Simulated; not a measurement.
TiSi: several calculations on one system

## 1. Relaxation

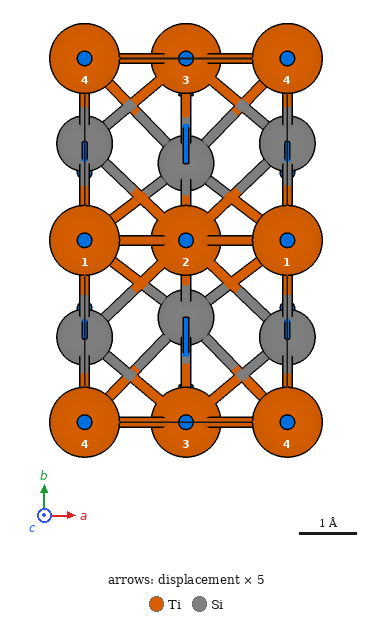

This is a relaxation of crystalline TiSi (set up in Pmm2) (coarse preliminary run). The starting structure is drawn; blue arrows show the displacements (the part carried along by the change of the cell is left out), 5 times their true length.

Style: ball-and-stick. Shown: the cell of the calculation, along the c axis.

Method: DFT r2SCAN, scalar-relativistic, plane waves, PAW.

The input:
```yaml
crystal:
  lattice:
    - [3.618, 0.0, 0.0]
    - [0.0, 6.492, 0.0]
    - [0.0, 0.0, 4.973]
  atoms:
    - { symbol: Ti, position: [0.0, 0.5, 0.0] }
    - { symbol: Ti, position: [0.5, 0.5, 0.5] }
    - { symbol: Ti, position: [0.5, 0.0, 0.5] }
    - { symbol: Ti, position: [0.0, 0.0, 0.0] }
    - { symbol: Si, position: [0.0, 0.766, 0.625] }
    - { symbol: Si, position: [0.0, 0.234, 0.625] }
    - { symbol: Si, position: [0.5, 0.288, 0.078] }
    - { symbol: Si, position: [0.5, 0.712, 0.078] }
basis:
  ecutwfc: 500
kpoints:
  mp_grid: { grid: [6, 4, 4] }
hamiltonian:
  xc: r2scan
scf:
  occupations: { method: gaussian, width: 0.1 }
output:
  forces: true
  stress: true
  eigenvalues: true
relax:
  adjacent_minimum: "off"
  f_tol: 0.05
  max_steps: 80
  cell: { stress_tol: 0.5 }
```

Run as
```bash
dft run input.yaml --threads 2 --pin off --max-ram 5120MiB --backend cpu --events-out ev --progress --plain --runs-dir out
```

**Atoms of which element are displaced furthest, and by how much?**

Silicon: up to 0.33 Å, against 0.21 Å for titanium.

**Describe the change and its energy.**

The energy falls by 441 meV per atom in 7 accepted moves (9 points after the start). The largest force component goes from 3.4 to 0.0044 eV/Å. Pressure: 16.58 GPa at the start and 0.00 GPa at the end. The line search rejected the trial step at point 5 of the run, counted from 0. At 1 point the geometry stayed and the basis and grid were re-selected for the new cell (energy shift of 0.4 meV per atom at most each time). The largest moves relative to the cell, 0.33 Å, are those of Si5 and Si6. Si5 goes roughly along [0 −1 −3]. By element the largest moves are Si 0.33 Å, Ti 0.21 Å. The volume changes by −1.8 %, with a 3.618 → 3.694 Å (+2.1 %), b 6.492 → 7.633 Å (+17.6 %), c 4.973 → 4.069 Å (−18.2 %). Some distances before and after: Si7–Si8 2.753 → 3.817 Å, Si5–Si6 3.038 → 3.817 Å, Ti1–Si5 3.556 → 2.790 Å, Ti4–Si5 3.460 → 2.789 Å. Bond angles that change, for instance: Ti2–Si6–Ti3 151.1° → 180.0°, Ti3–Si6–Ti4 78.7° → 60.6°, Ti1–Si6–Ti2 73.8° → 60.6°. The space group (tolerance 0.01 Å) goes from Pmm2 (No. 25) to Cmmm (No. 65).

## 2. Relaxation

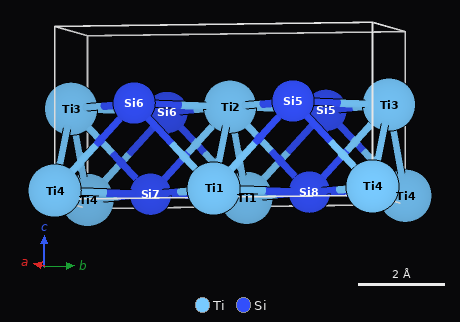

Starting structure of solid TiSi (set up in Cmmm). The picture is a ball-and-stick view of the cell of the calculation, seen from a free direction.

These are results of an electronic-structure code, DFT r2SCAN, scalar-relativistic, plane waves, PAW, not measurements.

The input:
```yaml
crystal:
  lattice:
    - [3.6939556262, 0.0, 0.0]
    - [0.0, 7.6332230837, 0.0]
    - [0.0, 0.0, 4.0688425656]
  atoms:
    - { symbol: Ti, position: [0.0, 0.5, 0.0506401621] }
    - { symbol: Ti, position: [0.5, 0.5, 0.5506612327] }
    - { symbol: Ti, position: [0.5, 0.0, 0.5506942352] }
    - { symbol: Ti, position: [0.0, 0.0, 0.050794394] }
    - { symbol: Si, position: [0.0, 0.7499987714, 0.5507746641] }
    - { symbol: Si, position: [0.0, 0.2500012286, 0.5507746641] }
    - { symbol: Si, position: [0.5, 0.2499885373, 0.050830324] }
    - { symbol: Si, position: [0.5, 0.7500114627, 0.050830324] }
basis:
  ecutwfc: 500
kpoints:
  mp_grid: { grid: [10, 6, 10] }
hamiltonian:
  xc: r2scan
scf:
  occupations: { method: gaussian, width: 0.1 }
output:
  forces: true
  stress: true
  eigenvalues: true
relax:
  adjacent_minimum: "off"
  f_tol: 0.005
  max_steps: 80
  cell: { stress_tol: 0.05 }
```

Command:
```bash
dft run input.yaml --threads 2 --pin off --max-ram 5120MiB --backend cpu --events-out ev --progress --plain --runs-dir out
```

Where does the relaxation end?

Answer. No atom moves by more than 0.005 Å relative to the cell. Cell: a 3.694 → 3.626 Å (−1.8 %), b 7.633 → 7.615 Å (−0.2 %), c 4.069 → 4.168 Å (+2.4 %). Volume +0.3 %. Among the contacts that change: Ti1–Si5 2.790 → 2.823 Å, Ti1–Si7 2.656 → 2.629 Å, Ti1–Ti2 2.748 → 2.762 Å. The space group stays Cmmm (No. 65). After 4 accepted moves (6 points after the start) the energy has fallen by 1.4 meV per atom. The largest force component goes from 0.0044 to 0.00039 eV/Å. The pressure goes from −0.14 to 0.02 GPa. The line search rejected the trial step at point 3 of the run, counted from 0. At 1 point the geometry stayed and the basis and grid were re-selected for the new cell (energy shift of less than 0.05 meV per atom at most each time). Cost: 4 min on 2 threads of Intel(R) Xeon(R) 6975P-C (Granite Rapids), on a shared host, peak memory 1.1 GiB.

History of the run:

```
step  E − E(0), meV/atom  largest force component, eV/Å  pressure, GPa  volume, Å³/atom                      note
   0                0.00                         0.0044          -0.14           14.341                          
   1               -0.51                         0.0021           0.00           14.334                          
   2               -1.18                         0.0122           0.76           14.307                          
   3               -0.21                         0.0418          -1.31           14.541                  rejected
   4               -1.34                         0.0057          -0.10           14.393                          
   5               -1.35                         0.0004           0.02           14.388                          
   6               -1.38                         0.0004           0.02           14.388  same geometry, new basis
```

The end point in the same view:

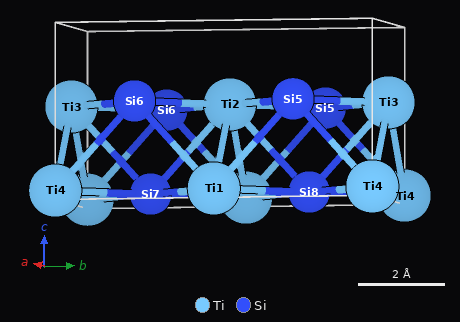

## 3. Scan

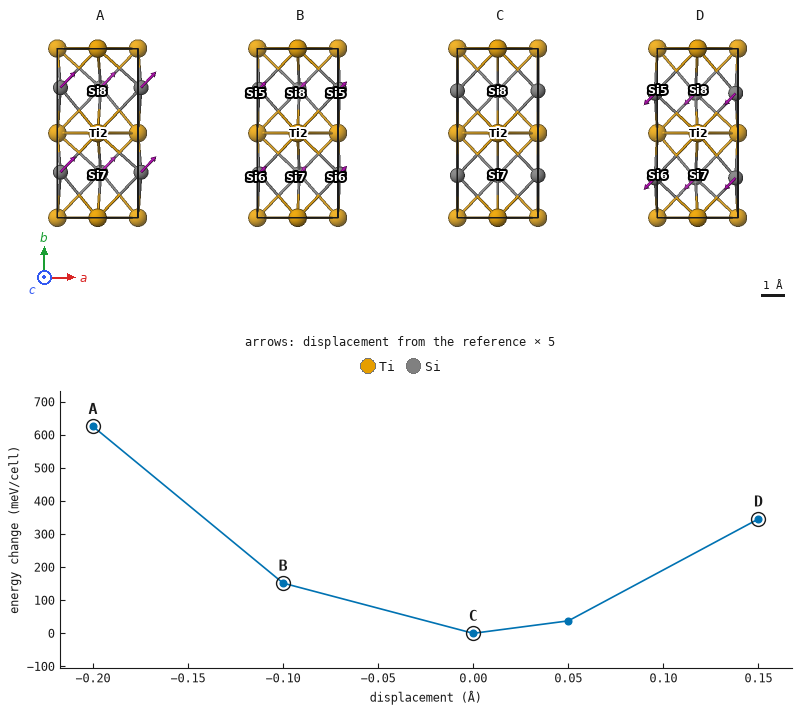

Energy scan for solid TiSi (Cmmm), in which the whole Si sublattice is shifted rigidly, towards the nearest copy of atom 2 (Ti) at 2.629 Å, all else fixed. The lettered frames are marked on the plot. A ball-and-stick model of the cell of the calculation, seen along the c axis. Purple arrows: displacements from the reference.

Method: DFT r2SCAN, scalar-relativistic, plane waves, PAW. Settings: plane-wave cutoff 500 eV; k-point mesh 12 × 6 × 10; occupations gaussian; smearing width 0.15 eV; no spin polarisation. Energies (free energies at the smearing named) are counted from the relaxed crystal.

Describe the profile.

The lowest computed point lies at the displacement 0.00 Å (0 meV/cell). The end points stand at 626 meV/cell (−0.20 Å) and 346 meV/cell (0.15 Å). A fit over the points gives a curvature at zero of about 31 eV/Å² per cell. At the highest point the shortest interatomic distance is 2.43 Å, against 2.63 Å in the reference. The distortion takes the space group from Cmmm to Cm.
